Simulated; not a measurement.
# Run report: CdHg3Te4, single-point calculation (part 1 of 2)

- system: CdHg3Te4 (P-43m, 8 atoms in the cell)
- method: DFT, PBE with spin-orbit coupling, plane waves, PAW

The structure derives from a Materials Project entry. The geometry comes from this level: r2SCAN.

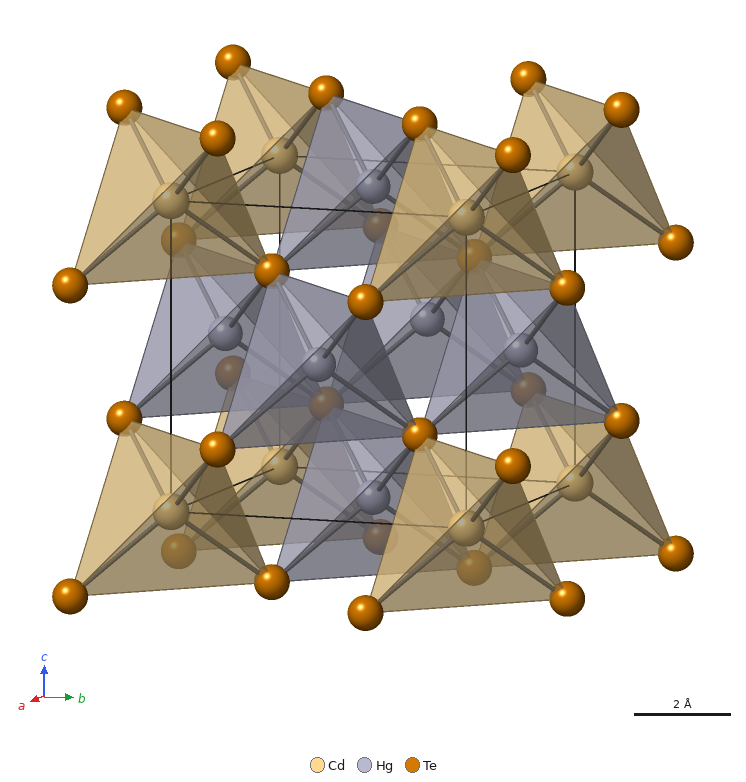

*The structure (polyhedral view of the cell of the calculation, seen slightly off an axis; polyhedra are completed across the faces of the cell). An atom can appear more than once, as a periodic image.*

## The input
```yaml
crystal:
  lattice:
    - [6.5712966949, 0.0, 0.0]
    - [0.0, 6.5712966949, 0.0]
    - [0.0, 0.0, 6.5712966949]
  atoms:
    - { symbol: Cd, position: [0.0, 0.0, 0.0] }
    - { symbol: Hg, position: [0.0, 0.5, 0.5] }
    - { symbol: Hg, position: [0.5, 0.0, 0.5] }
    - { symbol: Hg, position: [0.5, 0.5, 0.0] }
    - { symbol: Te, position: [0.2496076605, 0.2496076605, 0.2496076605] }
    - { symbol: Te, position: [0.7503923395, 0.7503923395, 0.2496076605] }
    - { symbol: Te, position: [0.2496076605, 0.7503923395, 0.7503923395] }
    - { symbol: Te, position: [0.7503923395, 0.2496076605, 0.7503923395] }
kpoints:
  mp_grid: { grid: [4, 4, 4] }
  band_path:
    path: [[0.0, 0.0, 0.0], [0.0, 0.5, 0.0], [0.5, 0.5, 0.0], [0.5, 0.5, 0.5]]
    npoints: 1
hamiltonian:
  xc: pbe
scf:
  occupations: { method: fermi_dirac, width: 0.02 }
  n_extra_bands: 12
magnetization:
  noncollinear: true
  spin_orbit: true
output:
  forces: true
  stress: true
  eigenvalues: true
```

Run on 4 threads of Arm Neoverse V1, 24 GiB of memory available, shared host.

Launch command:
```bash
dft run input.yaml --threads 4 --pin off --max-ram 5529MiB --backend cpu --events-out ev --progress --plain --runs-dir out
```

## The program's output
```
scf.n_extra_bands = 12 over 144 filled bands (N_el = 144.0): the run solves 156 bands
Engine: dft, aarch64-unknown-linux-gnu
Pseudopotentials: kind: paw_fr
Pseudopotential: Cd, paw_fr, valence charge 20, recommended cutoff 420 eV (normal), Cd.paw#standard-fr
Pseudopotential: Hg, paw_fr, valence charge 20, recommended cutoff 420 eV (normal), Hg.paw#standard-fr
Pseudopotential: Te, paw_fr, valence charge 16, recommended cutoff 420 eV (normal), Te.paw#standard-fr
Functional definition: PBE
  parameter kappa = 0.804
  parameter beta = 0.06672455060314922
  exchange = pbe_x(kappa = kappa, mu = beta*pi^2/3)
  correlation = pbe_c(beta = beta)
non-collinear run that drives no moment, with spin-orbit: no starting moment large enough to seed its density (crystal.atoms[].spin), no starting occupations that ask for one, no magnetisation constraint and no magnetic field, so the semilocal B_xc is pinned to zero
Crystal: 8 atoms, lattice volume = 283.761 Å³
Basis set: ecut = 420 eV, 5497 PW (Γ), exchange–correlation on 90×90×90 points (8 copies of the dense FFT grid, shifted against one another)
Bands: 156, of which v1, the nominal top of the filled ones, is band 144 counted from 1 (143 counted from 0)
Symmetry: 24 space group operations + 24 with time reversal
Magnetic group: BNS 215.71 (UNI 1573), of the structure as read, at distance tolerance 6.6e-5 Å
k-points: 10 of 64 (time reversal used)
Projection manifold: j_resolved (fully-relativistic pseudo-atomic orbitals)
Non-local potential: Cd, projectors of the file, l = 0: 3, l = 1: 4, l = 2: 4, l = 3: 2
Non-local potential: Hg, projectors of the file, l = 0: 3, l = 1: 4, l = 2: 4, l = 3: 2
Non-local potential: Te, projectors of the file, l = 0: 2, l = 1: 4, l = 2: 4, l = 3: 4
PAW form: soft (Blöchl's): semilocal exchange-correlation on the pseudo side does not see the compensation charge
PAW one-centre angular grid: Cd, 590 points (default); XC on 64 Gauss nodes
PAW one-centre angular grid: Hg, 590 points (default); XC on 64 Gauss nodes
PAW one-centre angular grid: Te, 590 points (default); XC on 64 Gauss nodes
Initial density: superposition of atomic densities (chi_scale 0.1, normalization cell, long waves kept (reshape's long-wave potential 0.05 eV rms))
Initial wavefunctions: pseudopotential atomic-orbital guess
Functional: x = pbe(κ = 0.804, μ = 0.2195149727645171), c = pbe(β = 0.06672455060314922)
SCF iter   1: F=—  HF=-77753.107891 eV  |F-HF|=—  |Δ(HF+E_count)|=         —  Δρ=2.77e-2  dr2=4.03e0  dr2_m=0.00e0 (ungated)  ethr=3.10e-3  |M|=0.00e0 ∫|m|=0.00e0 μB  |m|>n=0.0e0 m-floor=0.0e0 τ_xc=0.0e0  β_m=0.30  ⟨swp⟩=8.6  Hψ=8155  notcnv=0
preconditioner: auto → none  [metal: Δε(μ)=0.000 eV  Ē_g=8.522 eV  σ=0.020 eV  W_gap=0.00  n_scr=80 (ndim 8)  ℏωp=18.7 eV  f_vac=0.181  D(μ)=0.78/eV (n_scr^D=0)  sad-step TF]
SCF iter   2: F=—  HF=-77752.639447 eV  |F-HF|=—  |Δ(HF+E_count)|=   4.68e-1  Δρ=1.90e-2  dr2=2.30e0  dr2_m=0.00e0 (ungated)  ethr=2.80e-3  |M|=0.00e0 ∫|m|=0.00e0 μB  |m|>n=0.0e0 m-floor=0.0e0 τ_xc=0.0e0  β_m=0.63  ⟨swp⟩=1.3  Hψ=1928  notcnv=0  defer=13
SCF iter   3: F=—  HF=-77752.133876 eV  |F-HF|=—  |Δ(HF+E_count)|=   5.06e-1  Δρ=5.16e-3  dr2=3.07e-1  dr2_m=0.00e0 (ungated)  ethr=1.60e-3  |M|=0.00e0 ∫|m|=0.00e0 μB  |m|>n=0.0e0 m-floor=0.0e0 τ_xc=0.0e0  β_m=0.54  ⟨swp⟩=4.3  Hψ=2351  notcnv=0  defer=41
SCF iter   4: F=—  HF=-77752.056479 eV  |F-HF|=—  |Δ(HF+E_count)|=   7.74e-2  Δρ=1.78e-3  dr2=6.10e-3  dr2_m=0.00e0 (ungated)  ethr=2.13e-4  |M|=0.00e0 ∫|m|=0.00e0 μB  |m|>n=0.0e0 m-floor=0.0e0 τ_xc=0.0e0  β_m=0.57  ⟨swp⟩=3.1  Hψ=2213  notcnv=0  defer=52
SCF iter   5: F=—  HF=-77752.058851 eV  |F-HF|=—  |Δ(HF+E_count)|=   2.37e-3  Δρ=6.71e-4  dr2=1.14e-3  dr2_m=0.00e0 (ungated)  ethr=4.23e-6  |M|=0.00e0 ∫|m|=0.00e0 μB  |m|>n=0.0e0 m-floor=0.0e0 τ_xc=0.0e0  β_m=0.57  ⟨swp⟩=2.0  Hψ=2936  notcnv=0  defer=52
SCF iter   6: F=—  HF=-77752.059117 eV  |F-HF|=—  |Δ(HF+E_count)|=   2.67e-4  Δρ=2.52e-4  dr2=1.74e-4  dr2_m=0.00e0 (ungated)  ethr=7.92e-7  |M|=0.00e0 ∫|m|=0.00e0 μB  |m|>n=0.0e0 m-floor=0.0e0 τ_xc=0.0e0  β_m=0.53  ⟨swp⟩=2.0  Hψ=2810  notcnv=0  defer=52
SCF iter   7: F=—  HF=-77752.059103 eV  |F-HF|=—  |Δ(HF+E_count)|=   1.43e-5  Δρ=6.54e-5  dr2=7.56e-6  dr2_m=0.00e0 (ungated)  ethr=1.21e-7  |M|=0.00e0 ∫|m|=0.00e0 μB  |m|>n=0.0e0 m-floor=0.0e0 τ_xc=0.0e0  β_m=0.56  ⟨swp⟩=2.0  Hψ=2890  notcnv=0  defer=52
SCF iter   8: F=—  HF=-77752.059031 eV  |F-HF|=—  |Δ(HF+E_count)|=   7.16e-5  Δρ=1.34e-5  dr2=3.50e-7  dr2_m=0.00e0 (ungated)  ethr=5.25e-9  |M|=0.00e0 ∫|m|=0.00e0 μB  |m|>n=0.0e0 m-floor=0.0e0 τ_xc=0.0e0  β_m=0.66  ⟨swp⟩=2.0  Hψ=2812  notcnv=0  defer=52
SCF iter   9: F=-77752.059032 eV  HF=-77752.059032 eV  |F-HF|=2.27e-8  |Δ(HF+E_count)|=   4.23e-7  Δρ=3.65e-6  dr2=6.16e-8  dr2_m=0.00e0 (ungated)  ethr=6.94e-11  |M|=0.00e0 ∫|m|=0.00e0 μB  |m|>n=0.0e0 m-floor=0.0e0 τ_xc=0.0e0  ⟨swp⟩=11.9  Hψ=7291  notcnv=0
SCF 1 converged in 9 iterations: F = -77752.059032 eV  dr2 = 6.16e-8
  greatest PAW one-centre occupation: 1.000 electrons in one spin orbital (limit 2), on the Hg atom at site 1 (counted from 0), in its partial waves of l = 0
```

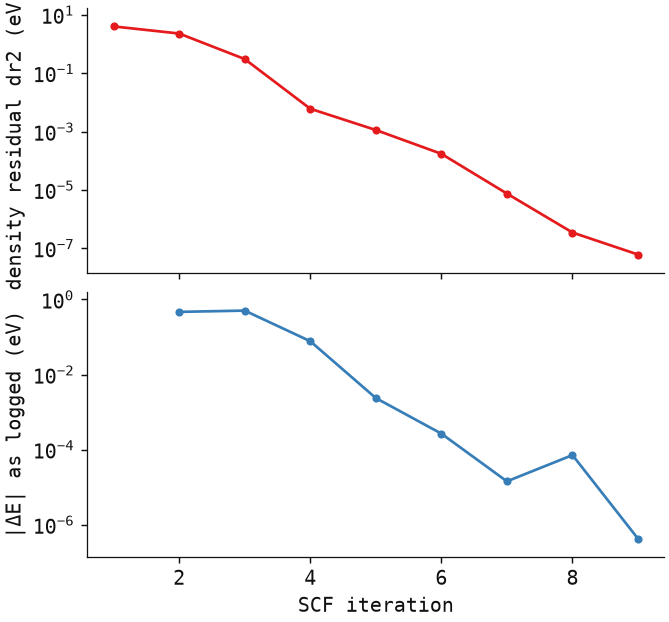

*Convergence of the self-consistent field: density residual dr2 and size of the energy change against the SCF iteration.*

The residual falls at every step.

```
NSCF: frozen V_eff on 4 k-points
SCF converged after 9 iterations
Magnetization: |M| = 0.0000 μB,  M = (+0.0000, +0.0000, +0.0000) μB
Absolute magnetization: 0.0000 μB (∫|m|)
  site 0: m = (+0.0000, +0.0000, +0.0000) μB, |m| = 0.0000 μB  (R = 1.17 Å)
  site 1: m = (+0.0000, +0.0000, +0.0000) μB, |m| = 0.0000 μB  (R = 1.17 Å)
  site 2: m = (+0.0000, +0.0000, +0.0000) μB, |m| = 0.0000 μB  (R = 1.17 Å)
  site 3: m = (+0.0000, +0.0000, +0.0000) μB, |m| = 0.0000 μB  (R = 1.17 Å)
  site 4: m = (+0.0000, +0.0000, +0.0000) μB, |m| = 0.0000 μB  (R = 1.17 Å)
  site 5: m = (+0.0000, +0.0000, +0.0000) μB, |m| = 0.0000 μB  (R = 1.17 Å)
  site 6: m = (+0.0000, +0.0000, +0.0000) μB, |m| = 0.0000 μB  (R = 1.17 Å)
  site 7: m = (+0.0000, +0.0000, +0.0000) μB, |m| = 0.0000 μB  (R = 1.17 Å)
Free energy (F): -77752.059032 eV
Harris-Foulkes:  -77752.059032 eV  (|F-HF|=2.27e-8)
Internal energy: -77752.058165 eV  (E = F + TS)
E sigma→0 (E₀):  -77752.058599 eV
Entropy (-TS):   -0.000866 eV (-0.108 meV/atom)
Fermi energy:    7.950618 eV
--- Per-component energies (eV) ---
  E_band       = -3203.664787
  E_kinetic    = 3037.818523
  E_local      = -20218.315349  (includes V_loc(G=0)·N_el)
  E_nonlocal   = -1036.409257
  E_hartree    = 9899.851399
  E_xc         = -1335.582717
  E_vxc        = -1425.306590  (∫ρ·V_xc dr)
  E_paw        = -52668.756940  (= ΣΔE_a)
  E_vpaw       = -3361.156677  (= ΣTr[D̂ρ^β])
  E_aug_tail   = 0.001768  (compensation charges beyond the density's cutoff)
  E_ewald      = -15430.665592
  E_smearing   = -0.000866  (= −TS)
  E_closure    = 0.000000  (closes the sum)
  Σ components = -77752.059032   (vs F -77752.059032, Δ=0.00e0)
--- Forces (eV/Å), atoms counted from 1 ---
  atom   1  Cd    -0.00000000     0.00000000    -0.00000000
  atom   2  Hg    -0.00000000     0.00000000     0.00000000
  atom   3  Hg    -0.00000000     0.00000000     0.00000000
  atom   4  Hg    -0.00000000     0.00000000    -0.00000000
  atom   5  Te     0.01438548     0.01438548     0.01438548
  atom   6  Te    -0.01438548    -0.01438548     0.01438548
  atom   7  Te     0.01438548    -0.01438548    -0.01438548
  atom   8  Te    -0.01438548     0.01438548    -0.01438548
  max |Σ_I F_I| component: 1.54e-16 eV/Å
--- Stress (GPa, compression-positive) ---
        0.960069       0.000000       0.000000
        0.000000       0.960069      -0.000000
        0.000000      -0.000000       0.960069
  P = ⅓ Tr σ = 0.9601 GPa (9.601 kbar)
--- Band table (eV; the first three rows and the last of 10) ---
```

The run behind this (8 atoms in its input) needed 84 s on 4 threads of Arm Neoverse V1. The machine was shared with other jobs. The program was a development build.
